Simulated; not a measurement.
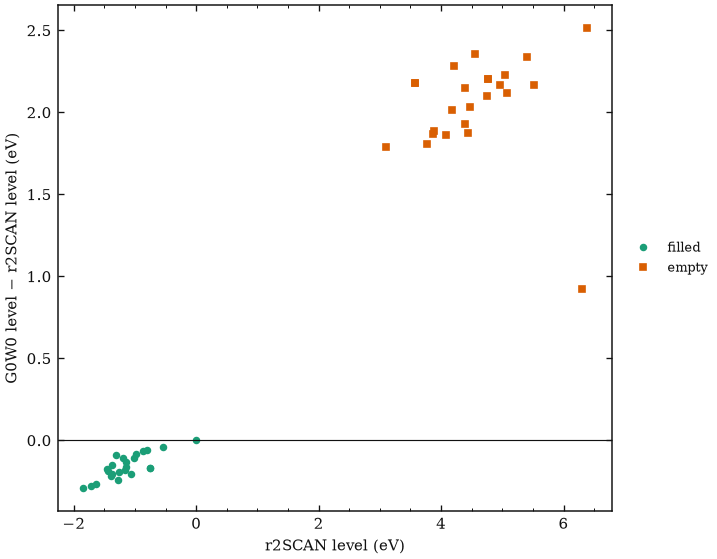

Change of each level from r2SCAN to G0W0 against its r2SCAN energy, both sets counted from their own valence top.

System: CaC2, space group R-3m, 3 atoms in the primitive cell, relaxed with r2SCAN; a = 3.862 Å, c = 11.783 Å (hexagonal axes). Starting point: r2SCAN, built-in PAW set, no spin polarisation, no spin-orbit coupling, 4×4×4 k mesh, 500 eV cutoff, fixed occupations. Many-body step: G0W0 with empty bands 82, screening cutoff 80 eV and frequency treatment contour deformation.

What does G0W0 do to the gap?

Answer. Over the k points that were corrected, the smallest gap goes from 3.10 eV in r2SCAN (Z to F) to 4.89 eV in G0W0 (Z to F), a change of +1.79 eV (+58 %).

Is the correction a rigid shift of the empty levels?

Answer. Counted from the valence top, the lowest empty level moves by +2.18 eV at Γ, +1.79 eV at F and +0.92 eV at Z; over the 12 points that were corrected the shifts run from +0.92 to +2.21 eV: a spread of 1.29 eV on a mean of 1.87 eV, so one scissor shift doesn't describe this level. Only two empty levels a point were corrected, so a higher one could drop under them. The top filled level also moves against the valence top, by −0.21 eV at (0.00, 0.25, 0.25).

What are the quasiparticle weights at the band edges?

Answer. The quasiparticle weight (renormalisation factor) lies between 0.77 and 0.83 for the top filled and first empty levels.

```csv
k point,r2SCAN direct gap (eV),G0W0 direct gap (eV)
Γ,4.33,6.68
F,4.38,6.29
Z,6.30,7.22
```

The k mesh is coarse (spacing up to 0.49 Å⁻¹), so the values aren't converged. The PAW data sets were made with another functional. The cell comes from a database of computed structures, and whether it is the stable form of this composition wasn't checked. Bands, cutoffs and mesh are finite, so these values aren't at the basis limit.

The run behind this (3 atoms in its input) took 6.7 s of wall time on 2 threads of AMD EPYC 9R45 (Zen 5), with a peak memory of 0.51 GiB. Command: `dft run input.yaml --threads 2 --pin off --max-ram 3686MiB --backend cpu --events-out ev --progress --plain --runs-dir out`. The host was shared, so the time is rough. The program was a development build.
